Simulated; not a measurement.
A periodic structure is given below.

```yaml
crystal:
  lattice:
    - [6.60571, 0.00000, 0.00000]
    - [0.00000, 13.15174, 0.00000]
    - [-3.19784, 0.00000, 4.98318]
  atoms:
    - { symbol: Y, position: [0.00000, 0.56200, 0.25000] }
    - { symbol: Y, position: [0.00000, 0.43800, 0.75000] }
    - { symbol: Na, position: [0.50000, 0.31200, 0.25000] }
    - { symbol: Na, position: [0.50000, 0.68800, 0.75000] }
    - { symbol: Y, position: [0.00000, 0.29600, 0.25000] }
    - { symbol: Y, position: [0.00000, 0.70400, 0.75000] }
    - { symbol: O, position: [0.21000, 0.56200, 0.71000] }
    - { symbol: O, position: [0.79000, 0.56200, 0.79000] }
    - { symbol: O, position: [0.79000, 0.43800, 0.29000] }
    - { symbol: O, position: [0.21000, 0.43800, 0.21000] }
    - { symbol: Na, position: [0.50000, 0.56200, 0.25000] }
    - { symbol: Na, position: [0.50000, 0.43800, 0.75000] }
    - { symbol: O, position: [0.23100, 0.31250, 0.71200] }
    - { symbol: O, position: [0.76900, 0.31250, 0.78800] }
    - { symbol: O, position: [0.76900, 0.68750, 0.28800] }
    - { symbol: O, position: [0.23100, 0.68750, 0.21200] }
    - { symbol: Y, position: [0.50000, 0.06200, 0.25000] }
    - { symbol: Y, position: [0.50000, 0.93800, 0.75000] }
    - { symbol: Na, position: [0.00000, 0.81200, 0.25000] }
    - { symbol: Na, position: [0.00000, 0.18800, 0.75000] }
    - { symbol: Y, position: [0.50000, 0.79600, 0.25000] }
    - { symbol: Y, position: [0.50000, 0.20400, 0.75000] }
    - { symbol: O, position: [0.71000, 0.06200, 0.71000] }
    - { symbol: O, position: [0.29000, 0.06200, 0.79000] }
    - { symbol: O, position: [0.29000, 0.93800, 0.29000] }
    - { symbol: O, position: [0.71000, 0.93800, 0.21000] }
    - { symbol: Na, position: [0.00000, 0.06200, 0.25000] }
    - { symbol: Na, position: [0.00000, 0.93800, 0.75000] }
    - { symbol: O, position: [0.73100, 0.81250, 0.71200] }
    - { symbol: O, position: [0.26900, 0.81250, 0.78800] }
    - { symbol: O, position: [0.26900, 0.18750, 0.28800] }
    - { symbol: O, position: [0.73100, 0.18750, 0.21200] }
```

Interpret the file: composition, symmetry and coordination.

The solid is NaYO$_{2}$. It is base-centred monoclinic, space group C2/c (No. 15). The cell comprises 8 formula units: 8 Na, 8 Y, 16 O. The coordination shell of Y holds six O in a distorted octahedral arrangement at 2.19 to 2.41 Å. The coordination shell of Na holds six O in a distorted octahedral arrangement at 2.33 to 2.70 Å. O is coordinated by three Y and three Na in a distorted octahedral arrangement (2.19 to 2.41 Å to Y, 2.33 to 2.70 Å to Na). The bonds build a three-dimensional framework.

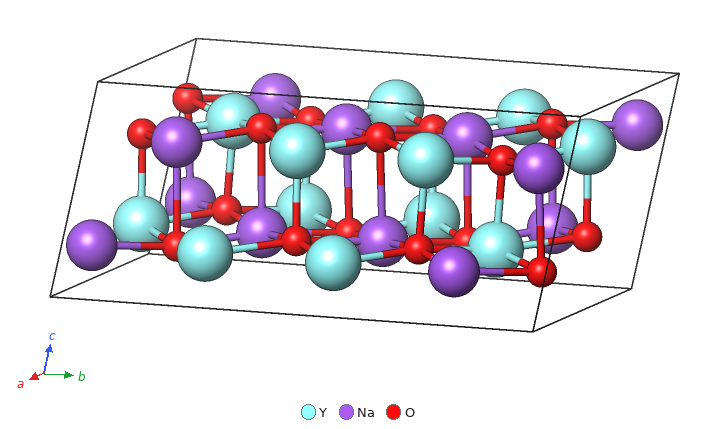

The image is a ball-and-stick drawing of a crystal, viewed slightly off an axis. One conventional unit cell is outlined, and atoms on its boundary appear in each equivalent place.

Note that this is a structure as deposited in the Crystallography Open Database, scaled to 99.4 % of the listed volume, and that it hasn't been relaxed. It went into a calculation with the program.

At this level of theory the cell isn't at rest (force components up to 2.1 eV/Å), so its distances can differ from those at equilibrium, the more so the softer the solid.

Run time: the run behind this (16 atoms in its input) took 75 s on one thread (processor not recorded). The program was a development build.
